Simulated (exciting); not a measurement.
## A series of single points on TiAl

System: TiAl (P4/mmm, 2 atoms in the cell).
Method: Kohn-Sham DFT of a periodic cell, PBE, all-electron LAPW+lo, shipped species files, no spin polarisation (exciting sodium).

The 7 runs differ only in the geometry, by an even scaling of the cell at fixed fractional positions. The structure derives from an entry of the Crystallography Open Database.

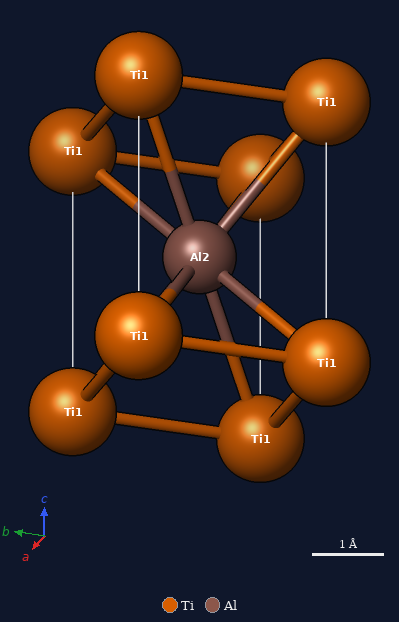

Figure 1. The structure of run 4 (ball-and-stick view of the cell of the calculation, seen at an oblique angle; atoms are numbered from 1 in the order of the input).

### Input of run 4
```
<input>
  <title>TiAl</title>
  <structure speciespath="./" tshift="false">
    <crystal scale="1">
      <basevect>5.361719933401 0.000000000000 0.000000000000</basevect>
      <basevect>0.000000000000 5.361719933401 0.000000000000</basevect>
      <basevect>0.000000000000 0.000000000000 7.670587312468</basevect>
    </crystal>
    <species speciesfile="Ti.xml" rmt="2">
      <atom coord="0.000000000000 0.000000000000 0.000000000000"/>
    </species>
    <species speciesfile="Al.xml" rmt="2">
      <atom coord="0.500000000000 0.500000000000 0.500000000000"/>
    </species>
  </structure>
  <groundstate do="fromscratch" ngridk="9 9 7" rgkmax="9" gmaxvr="14" lmaxapw="10" lmaxmat="10" lmaxvr="8" xctype="GGA_PBE" stype="Fermi Dirac" swidth="0.00183747" nempty="14" ValenceRelativity="iora*" epsengy="1e-05" epspot="1e-05" maxscl="60" tforce="true" outputlevel="normal"/>
</input>
```

Command:
```bash
OMP_NUM_THREADS=1 exciting_smp
```

Lattice vectors (Å) and fractional positions of run 4:
```
   2.837300    0.000000    0.000000
   0.000000    2.837300    0.000000
   0.000000    0.000000    4.059100
Ti  0.000000  0.000000  0.000000
Al  0.500000  0.500000  0.500000
```

Run 5 has the same physical settings and fractional positions; its lattice vectors (Å) are:
```
   2.856091    0.000000    0.000000
   0.000000    2.856091    0.000000
   0.000000    0.000000    4.085982
```

### Results, with one run withheld

| run | volume per atom (Å³) | free energy per atom, from the lowest run given (meV) |
| --- | --- | --- |
| 1 | 15.358 | 18.50 |
| 2 | 15.685 | 7.09 |
| 3 | 16.012 | 1.02 |
| 4 | 16.338 | 0.00 |
| 5 | 16.665 | ? |
| 6 | 16.992 | 11.12 |
| 7 | 17.319 | 22.44 |

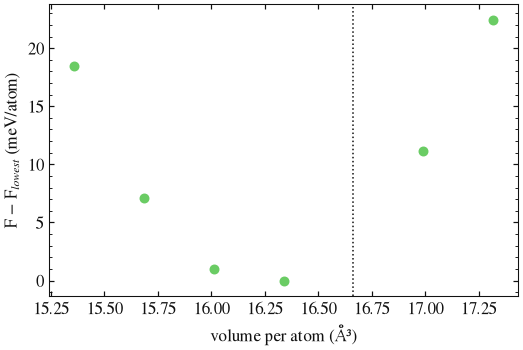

Figure 2. Free energy per atom of the runs given; the dotted line marks run 5.

What should run 5 give?

A cubic polynomial in V^(−2/3) (the Birch–Murnaghan form), fitted to the 6 runs given, misses them by at most 0.04 meV per atom. With x = V^(−2/3) − 0.15581 Å⁻², it reads F = −0.16576 − 90.999 x + 5.3071e+05 x² − 5.7255e+05 x³ (meV per atom). At run 5 it gives 3.49 meV per atom, and the run itself gives 3.47. The fit has its minimum at 16.246 Å³ per atom, where V d²F/dV² gives 113 GPa. Cell shape and fractional positions are held, so this is the stiffness under even scaling; the relaxed bulk modulus wasn't computed.

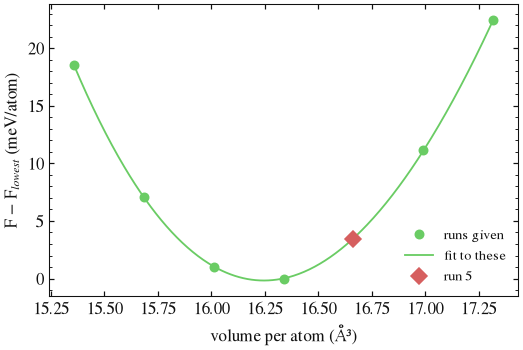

Figure 3. The fit and the withheld run.

### Some lines of the output (run 5)
```
[...]
 Absolute change in total energy   (target) :  0.583985E-04  ( 0.100000E-04)
 Total energy                               :     -1096.66927563
 Fermi energy                               :         0.30274879
 DOS at Fermi energy (states/Ha/cell)       :        56.50905849
 Absolute change in total energy   (target) :  0.324585E-04  ( 0.100000E-04)
 Total energy                               :     -1096.66927445
 Fermi energy                               :         0.30274880
 DOS at Fermi energy (states/Ha/cell)       :        56.50906437
 Absolute change in total energy   (target) :  0.117444E-05  ( 0.100000E-04)
 Total energy                               :     -1096.66927492
 DOS at Fermi energy (states/Ha/cell)       :        56.50906553
 Absolute change in total energy   (target) :  0.470402E-06  ( 0.100000E-04)
 Total energy                               :     -1096.66927454
 DOS at Fermi energy (states/Ha/cell)       :        56.50906662
```

Wall times with 2 atoms in the input: PBE equation of state (6 runs), 3.5 to 4.5 min each; PBE single point, 5.1 min. They ran on one thread of Arm Neoverse N1. The times give a sense of scale, and aren't a controlled comparison. The hosts were shared, so the times are rough.
